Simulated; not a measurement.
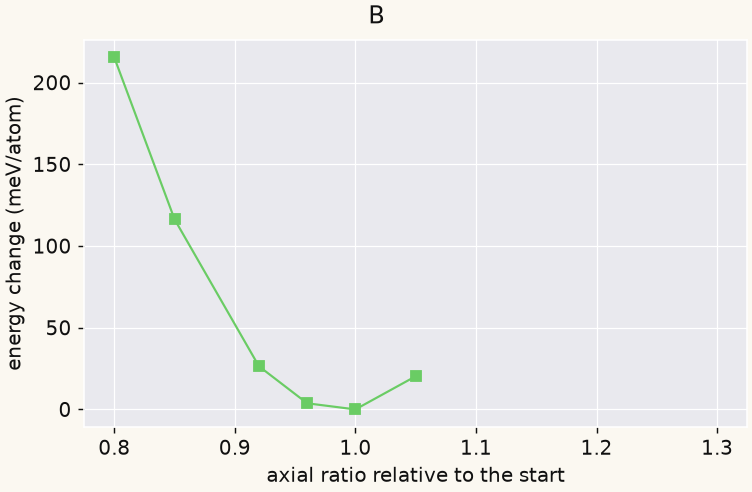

The figure shows the energy change against relative axial ratio for B, space group P6/mmm (No. 191).

Structure:
```
CELL_PARAMETERS angstrom
1.70243 0.00000 0.00000
-0.85122 1.47435 0.00000
0.00000 0.00000 3.63542
ATOMIC_POSITIONS crystal
B 0.00000 0.00000 0.00000
```

How it was computed, with an electronic-structure code: deformation of a crystal at fixed volume, lengths along the axis scaled against those across it, fractional coordinates fixed, by plane-wave density functional theory with PAW datasets, free energies less that of the undisturbed cell; scalar-relativistic. Level: PBEsol, no spin polarisation.

wave cutoff 420 eV; k mesh 36×36×14; occupations Gaussian; smearing width 0.15 eV; k shift (0, 0, 0) (mesh steps); start as given; path axial; axis direction (0, 0, 1) (Cartesian unit vector).

The points at relative axial ratio 1.10, 1.20 and 1.30 are left out of the plot. What values does the calculation give there?

```
axial ratio relative to the start  energy change (meV/atom)
                             1.10                        66
                             1.20                       222
                             1.30                       455
```

Note: reference crystal is not relaxed; the atomic fractions, and in a volume scan the shape, are frozen while scaling, which makes layered, chain and framework solids too stiff.

Timing: 9 of the runs behind this (PBEsol single point) needed 3.1 to 5.5 s of wall time each (median 3.4 s), on one thread (processor not recorded). The program was a development build.
